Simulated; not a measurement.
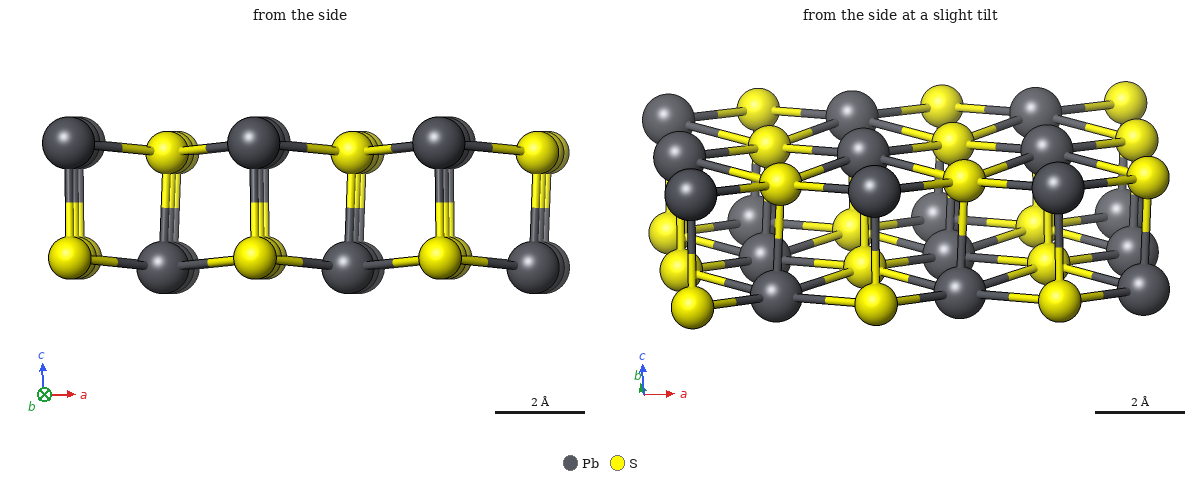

A ball-and-stick picture of a periodic sheet, seen from the side and from the side at a slight tilt. The surface normal points up in side views; the vacuum is left out. 3×3 cells are drawn in the plane, with atoms at the edges repeated.

The cell holds 2 Pb, 2 S.

### Name the terminations.

The top face ends in Pb and S, the bottom face in Pb and S. The two faces are alike.

### Read the thickness off the scale bar.

About 2.8 Å from the lowest to the highest atom.

### Give the sequence of planes from the top.

Two planes: PbS / PbS.

### How do the atoms link up?

About every Pb there are five S in a distorted square pyramidal arrangement at about 2.6 to 3.0 Å. S bonds to five Pb in a distorted square pyramidal arrangement at about 2.6 to 3.0 Å. The contacts within bonding distance build PbS layers parallel to the surface.

Its origin is a structure listed in the Materials Project. The cell was then strained or its atoms displaced on purpose. It was run through an electronic-structure code as a DFT input.

Timing: the PBEsol single point behind this (4 atoms in its input) took 22 s (wall time) on one thread (processor not recorded). The command was `dft run input.yaml --threads 1 --pin off --max-ram 1331MiB --backend cpu --events-out ev --progress --plain --runs-dir out`. The program was a development build.
